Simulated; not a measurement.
System: Sr$_{2}$IrO$_{4}$.

Space group I4/mmm; the calculation finds a residual pressure of about 3 GPa at this fixed cell; spin-polarised. It comes out metallic at this level (no Hubbard term), which in such compounds can be an artefact. Net moment 0.3 μB in the 7-atom cell of the calculation; other magnetic orders weren't tried. Spin-orbit coupling, left out here, splits and shifts the levels of such heavy elements, by tenths of an eV up to several eV. The cell comes from a database of computed structures, not from a measurement.

```
Sr Ir O
1.0
     3.91604    0.00000    0.00000
     0.00000    3.91604    0.00000
     0.00000    0.00000   12.64034
Sr Ir O
4 2 8
Direct
  0.50000 0.50000 0.14586
  0.00000 0.00000 0.64586
  0.00000 0.00000 0.35414
  0.50000 0.50000 0.85414
  0.00000 0.00000 0.00000
  0.50000 0.50000 0.50000
  0.50000 0.00000 0.00000
  0.00000 0.50000 0.50000
  0.00000 0.50000 0.00000
  0.50000 0.00000 0.50000
  0.50000 0.50000 0.33741
  0.00000 0.00000 0.83741
  0.00000 0.00000 0.16259
  0.50000 0.50000 0.66259
```

All numbers below come from DFT PBE, scalar-relativistic, plane waves, PAW.

Which states lie at the band edges, or at the Fermi level if it is a metal?

The calculation finds no gap at the Fermi level (semilocal functionals can close small gaps).
The states at the Fermi level: Ir 5d (60 %) and O 2p (40 %) by Löwdin projection on a minimal orbital set; in space Ir about 55 %, O about 40 % and Sr little.

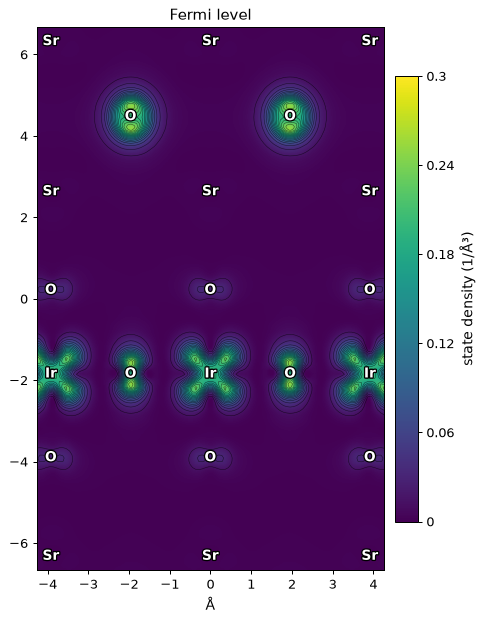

Computed densities of these states (window −0.25 to +0.25 eV about the Fermi level) on the (010) plane of the conventional cell.

In a PAW calculation such maps are meaningful between the atoms, not at the nuclei.

Of two timed runs behind this (inputs of 7 atoms), the shorter took 36 s of wall time and the longer 2.2 min, on 2 threads of AMD EPYC (Zen 3). Launch command: `dft run input.yaml --threads 2 --pin off --max-ram 4096MiB --backend cpu --events-out ev --progress --plain --runs-dir out`. The hosts were shared, so the times are rough. The program was a development build.
